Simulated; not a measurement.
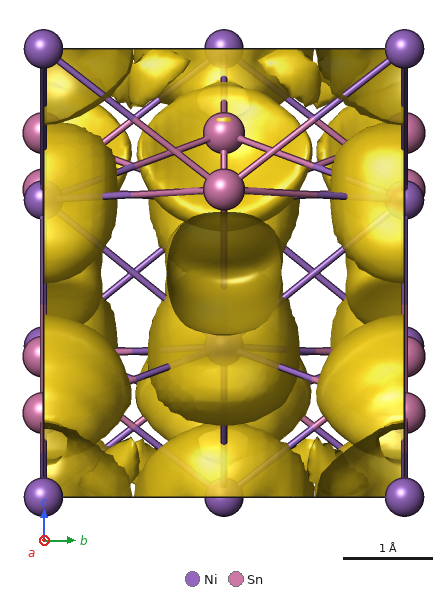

Figure 1: Ni$_{3}$Sn$_{4}$. Density of the Kohn–Sham states from −0.25 to +0.25 eV about the Fermi level (the states at the Fermi level), scaled to one electron a cell: yellow surface at 0.008 1/Å³, in the conventional cell seen along the a axis.

Space group C2/m; the calculation finds a residual pressure of about −3 GPa at this fixed cell; spin-polarised.

These are results of DFT PBEsol, scalar-relativistic, plane waves, PAW, not measurements.

In a PAW calculation such maps are meaningful between the atoms, not at the nuclei.

```
Ni Sn
1.0
    12.21400    0.00000    0.00000
     0.00000    4.06000    0.00000
    -1.35078    0.00000    5.04117
Ni Sn
6 8
Direct
  0.00000 0.00000 0.00000
  0.50000 0.50000 0.00000
  0.21470 0.00000 0.33690
  0.71470 0.50000 0.33690
  0.28530 0.50000 0.66310
  0.78530 0.00000 0.66310
  0.17180 0.00000 0.81230
  0.67180 0.50000 0.81230
  0.32820 0.50000 0.18770
  0.82820 0.00000 0.18770
  0.42860 0.00000 0.68640
  0.92860 0.50000 0.68640
  0.07140 0.50000 0.31360
  0.57140 0.00000 0.31360
```

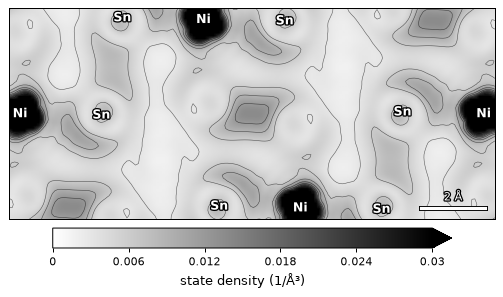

Also shown: a map on the (111) plane of the conventional cell.

What is the character of these states?

Projected on a minimal set of atomic orbitals (Löwdin), they are Ni 3d (45 %), Sn 5p (45 %) and Sn 5s (10 %).
- In space (atomic cells sized by Bader volumes) the density divides as Ni about 60 % and Sn about 40 %.
- It nearly vanishes midway along the shortest Ni–Ni contact.
- Little of the density lies between the atoms' surroundings.

Cost of the run: 16 min on 2 threads of Arm Neoverse N1, with other jobs on the host, peak memory 3.7 GiB.
